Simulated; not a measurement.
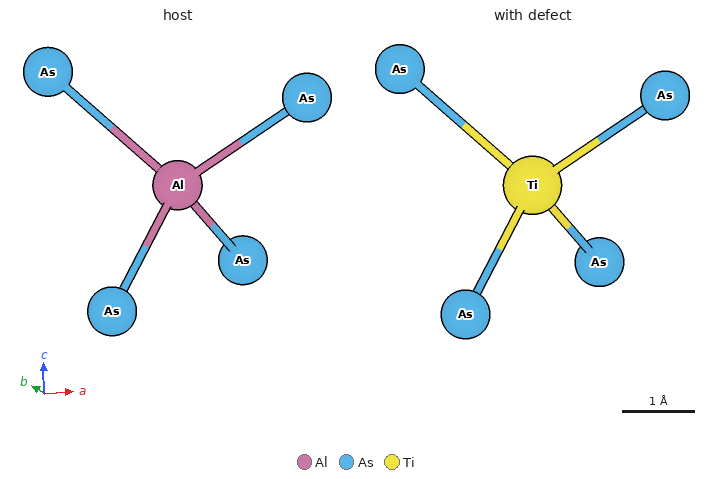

Left: perfect AlAs. Right: the same region with one point defect, after relaxing the atoms in a supercell of 32 sites. Style: ball-and-stick. Shown: the atoms within 3.8 Å of one point, slightly off an axis.

Method: DFT PBE, scalar-relativistic, plane waves, PAW. Settings: plane-wave cutoff 420 eV; k-point mesh 2 × 2 × 2; occupations gaussian; smearing width 0.01 eV; mesh shifted by (0.5, 0.5, 0.5); collinear spin. The cell is small and the k-mesh coarse, so the numbers are rough. A uniform background neutralises the charged cell. The axes drawn are those of the host's conventional cell.

Question: Which defect is it?

Answer: An aluminium atom is replaced by titanium.

The charge state of the cell is −1.

Question: What does the relaxation do around it?

Answer: In the host the Al atom has 4 As at 2.48 Å; the Ti atom ends with 4 As at 2.54 Å. Of the host's atoms, an arsenic atom moves furthest from its site, by 0.06 Å. The cell's net moment is 2.00 μB.

Wall-clock times with 32 atoms in the input, where recorded: PBE single point, 13 s on 4 threads of Arm Neoverse V1; PBE relaxation, 84 s on 4 threads of Arm Neoverse V2. This isn't a like-for-like benchmark. The machines were shared, and the program was a development build.
